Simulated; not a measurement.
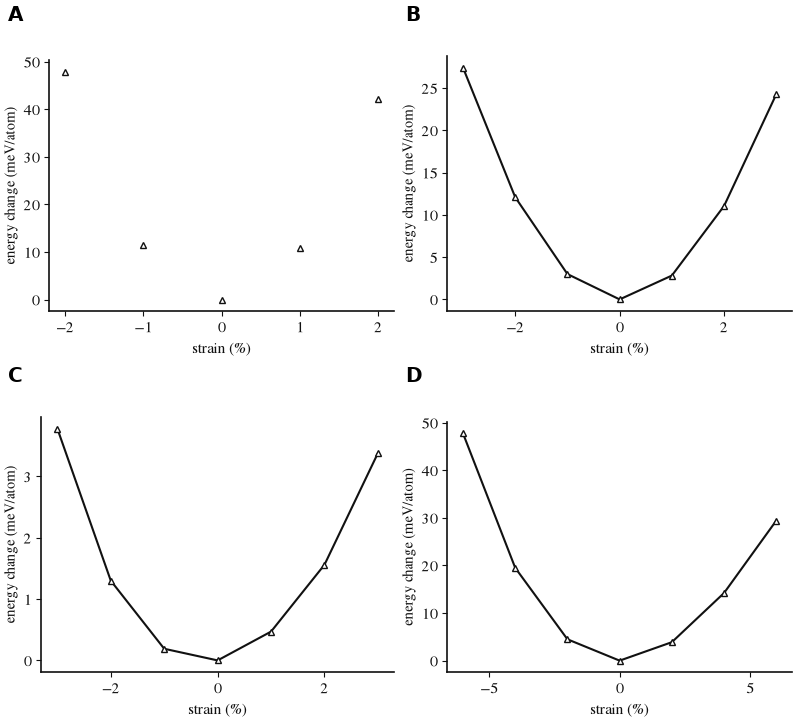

Each panel shows the energy change against strain for one of these solids: Al₃Ni₂, P-3m1 (No. 164), 13.5 Å³/atom, strain kind biaxial ab; AlNi, P4/mmm (No. 123), 11.7 Å³/atom, strain kind uniaxial c; SiNi₂, P6_3/mmc (No. 194), 10.6 Å³/atom, strain kind uniaxial c; Ta₂N, P-31m (No. 162), 13.3 Å³/atom, strain kind isotropic.

Computed with an electronic-structure code: energy, stress and cell of a relaxed crystal along a series of strains, atoms and what the cell freedom names relaxed within the symmetry; stress is positive in compression; plane waves with PAW datasets, Γ-centred k mesh; energies extrapolated to zero smearing. Level: r2SCAN, no spin polarisation.

### Which panel belongs to which solid?

A is Ta₂N (energy change from 0.00 meV/atom to 47.91 meV/atom); B is Al₃Ni₂ (energy change from 0.00 meV/atom to 27.42 meV/atom); C is AlNi (energy change from 0.00 meV/atom to 3.78 meV/atom); D is SiNi₂ (energy change from 0.00 meV/atom to 47.77 meV/atom).

For Al₃Ni₂, limits of the calculation: no spin polarisation, a magnetic state may lie lower.

For AlNi, limits of the calculation: given cell holds a small stress on this mesh; no spin polarisation, a magnetic state may lie lower.

For SiNi₂, limits of the calculation: no spin polarisation, a magnetic state may lie lower.

For Ta₂N, limits of the calculation: no spin polarisation, a magnetic state may lie lower; odd electron count without spin.

Wall-clock times: r2SCAN single point (4 runs, 2 to 9 atoms), 14 to 52 s each on 1 to 2 threads; r2SCAN relaxation (4 runs, 9 atoms), 1.8 to 1.9 min each on 2 threads; r2SCAN cell relaxation (18 runs, 2 to 6 atoms), 71 s to 5.2 min each on one thread. They ran on various AMD EPYC, Arm Neoverse and Intel Xeon processors. This isn't a like-for-like benchmark. The hosts were shared, so the times are rough. The program was a development build.
